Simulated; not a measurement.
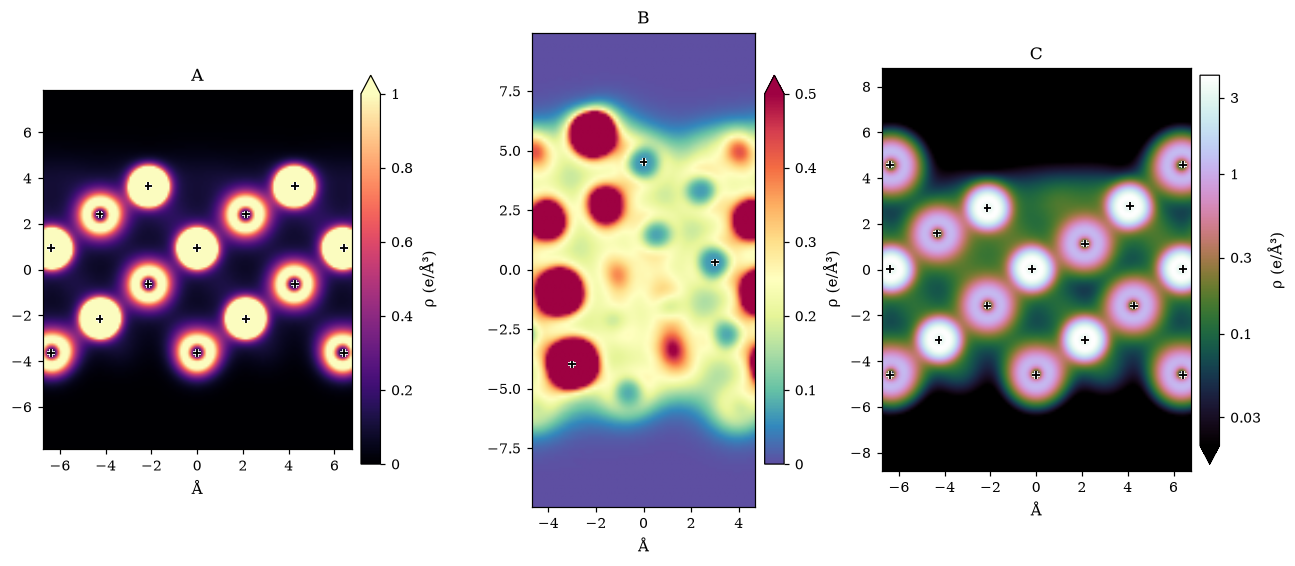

The valence pseudo-density of 3 systems, each on a plane through atoms (crosses mark nuclei in the plane).

These are results of DFT PBE, scalar-relativistic, plane waves, PAW, not measurements.

System 1: Zr$_{12}$S$_{12}$Br (slab), the (110) plane of the calculation cell, a cut from vacuum to vacuum. Relaxed with some atoms held in place (force components of up to 1.3 eV/Å remain on those); computed without spin polarisation.

System 2: Al$_{3}$Ru$_{2}$ (slab), the (110) plane of the calculation cell, a cut from vacuum to vacuum. Not relaxed (largest force component 1.5 eV/Å); computed without spin polarisation.

```xyz
20
Lattice="3.1016 0.0000 0.0000 -1.5508 7.3454 0.0000 0.0000 0.0000 26.5199" Properties=species:S:1:pos:R:3 pbc="T T T"
Al    0.0000    3.3763    7.5001
Al    0.0000    0.6548    8.0878
Al    1.5508    5.2787    8.6757
Ru    1.5508    2.4698    9.2822
Ru    0.0000    6.8400    9.9251
Al    0.0000    4.0311   10.5316
Al    0.0000    1.3096   11.1195
Al    1.5508    5.9335   11.7072
Ru    1.5508    3.1246   12.3140
Ru    1.5508    0.1494   12.9566
Al    0.0000    4.6859   13.5633
Al    0.0000    1.9644   14.1510
Al    1.5508    6.5883   14.7390
Ru    1.5508    3.7795   15.3457
Ru    1.5508    0.8042   15.9883
Al    0.0000    5.3407   16.5948
Al    0.0000    2.6193   17.1828
Al    1.5508    7.2431   17.7705
Ru    1.5508    4.4342   18.3772
Ru    1.5508    1.4591   19.0198
```

System 3: ZrS (slab), the (110) plane of the calculation cell, a cut from vacuum to vacuum. Relaxed with some atoms held in place (force components of up to 1.2 eV/Å remain on those).

```cif
data_structure
_symmetry_space_group_name_H-M 'P 1'
_symmetry_Int_Tables_number 1
_cell_length_a 7.3942
_cell_length_b 7.3942
_cell_length_c 24.5467
_cell_angle_alpha 90.000
_cell_angle_beta 90.000
_cell_angle_gamma 120.000
_cell_volume 1162.28
loop_
_atom_site_label
_atom_site_type_symbol
_atom_site_fract_x
_atom_site_fract_y
_atom_site_fract_z
_atom_site_occupancy
S1 S 0.16667 0.33333 0.34628 1
S2 S 0.16667 0.83333 0.34628 1
S3 S 0.66667 0.33333 0.34628 1
S4 S 0.66667 0.83333 0.34628 1
Zr1 Zr 0.33333 0.16667 0.40777 1
Zr2 Zr 0.33333 0.66667 0.40777 1
Zr3 Zr 0.83333 0.16667 0.40777 1
Zr4 Zr 0.83333 0.66667 0.40777 1
S5 S 0.50000 0.50000 0.46926 1
S6 S 0.50000 0.00000 0.46926 1
S7 S 0.00000 0.50000 0.46926 1
S8 S 0.00000 0.00000 0.46926 1
Zr5 Zr 0.66667 0.33333 0.53338 1
Zr6 Zr 0.66667 0.83333 0.53338 1
Zr7 Zr 0.16667 0.33333 0.53338 1
Zr8 Zr 0.16667 0.83333 0.53338 1
S9 S 0.83333 0.66667 0.59367 1
S10 S 0.83333 0.16667 0.59367 1
S11 S 0.33333 0.66667 0.59367 1
S12 S 0.33333 0.16667 0.59367 1
Zr9 Zr 0.00000 0.50000 0.64402 1
Zr10 Zr 0.00000 0.00000 0.64402 1
Zr11 Zr 0.50000 0.50000 0.64402 1
Zr12 Zr 0.50000 0.00000 0.64402 1
```

> Match each panel to its system.

Panel A is system 3, ZrS: the plane holds S and Zr. Zr–S (2.47 Å): the density is about 0.47 e/Å³ at the midpoint. Panel B is system 2, Al$_{3}$Ru$_{2}$: the plane holds Ru and Al. Panel C is system 1, Zr$_{12}$S$_{12}$Br: the plane holds S, Zr and Br. Zr–S (2.47 Å): ρ at the midpoint is about 0.46 e/Å³.

Wall time of the runs: PBE single point (20 atoms), 74 s on 2 threads of Intel Xeon 6975P-C (Granite Rapids); PBE relaxation (2 runs, 24 to 25 atoms), 3.9 to 5.3 min each on 4 threads of Intel Xeon Platinum 8259CL (Skylake/Cascade Lake). Launch command of the longest: `dft run input.yaml --threads 4 --pin off --max-ram 10240MiB --backend cpu --events-out ev --progress --plain --runs-dir out`. This isn't a like-for-like benchmark. The hosts were shared with other jobs. The program was a development build.
